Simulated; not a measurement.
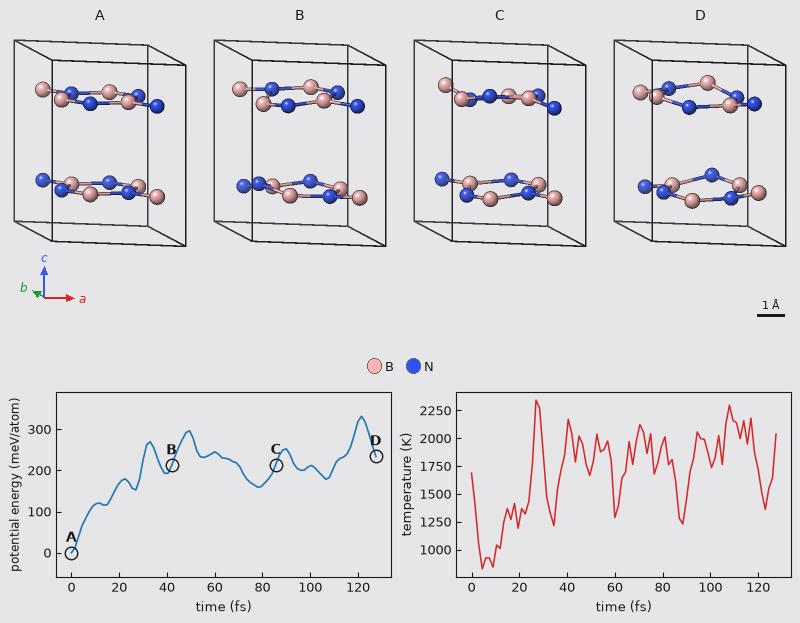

First-principles dynamics of a 16-atom cell of BN (set up in P6_3/mmc), 128 fs long. Frames (A at 0 fs, B at 42 fs, C at 86 fs, D at 128 fs) and the history of the run. The picture is a ball-and-stick view of the simulation cell, seen slightly off an axis. Bonds to atoms that aren't drawn are left out.

All numbers below come from an electronic-structure code, DFT PBE+D3(BJ), scalar-relativistic, plane waves, PAW. Run with plane-wave cutoff 420 eV; k-point mesh 3 × 3 × 2; Fermi-Dirac smearing 0.155 eV; volume 1.06 times that of the reference cell; Langevin thermostat (NVT); set temperature 1800 K; time step 1.5 fs; friction 0.05 per fs.

What happens in this trajectory?

Root-mean-square distances from the starting positions over the second half, with the common drift of all atoms taken out: N 0.18 Å, B 0.17 Å. That is small against the typical shortest distance between atoms in the first frame, about 1.5 Å: the atoms vibrate about their sites and the arrangement holds. The mean temperature in the second half is 1850 K (standard deviation 246 K). The potential energy in the second half lies on average 221 meV per atom above the first frame. The mean pressure there is −8.0 GPa.

Run time: the PBE+D3(BJ) dynamics run behind this (16 atoms in its input) took 4.2 min (wall time) on 4 threads (processor not recorded). Command: `dft run input.yaml --threads 4 --pin off --max-ram 5120MiB --backend cpu --events-out ev --progress --plain --runs-dir out`. The program was a development build.
